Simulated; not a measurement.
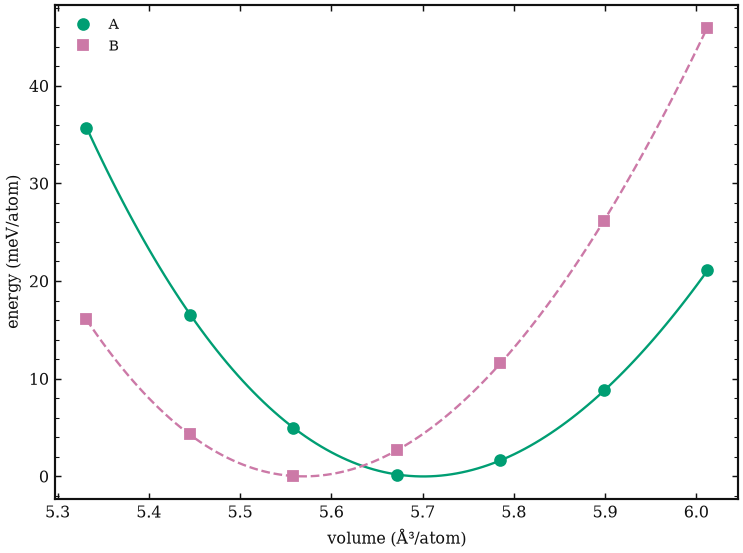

The figure compares two calculations of the energy against volume, each curve from its own zero. The first is for C, space group Fd-3m (No. 227).

The cell holds 2 atoms.

How it was computed, with an electronic-structure code: plane-wave DFT, no spin polarisation; energies at scaled volumes of the given cell, shape and fractions fixed, counted from the fit's minimum, third-order Birch-Murnaghan fit. Level: BPBE.

k mesh 13×13×13; occupations Fermi–Dirac; smearing width 0.05 eV; potentials built-in PAW; wave cutoff 420 eV; density cutoff 1680 eV.

In the second, the level changes from BPBE to PBE0. The second calculation uses k mesh 7×7×7.

Q: Which of A and B is the second calculation, and what did the change do?

A: B. The equilibrium volume falls from 5.70 to 5.57 Å³/atom (−2.3 %) and the bulk modulus rises from 432 to 472 GPa (+9.3 %).

For BPBE, limits of the calculation: the functional was run on potentials made for another functional.

For PBE0, limits of the calculation: coarse k mesh.

V0 and the bulk modulus come from third-order Birch–Murnaghan fits.

Wall-clock times with 2 atoms in the input: BPBE single point (7 runs), 0.36 s each; BPBE equation of state, 2.5 s; PBE0 single point (7 runs), 4 to 4.3 s each; PBE0 equation of state, 29 s. They ran on 2 threads of Arm Neoverse V1 or Arm Neoverse V2. Each time covers all that its run computed. The hosts were shared, so the times are rough. The program was a development build.
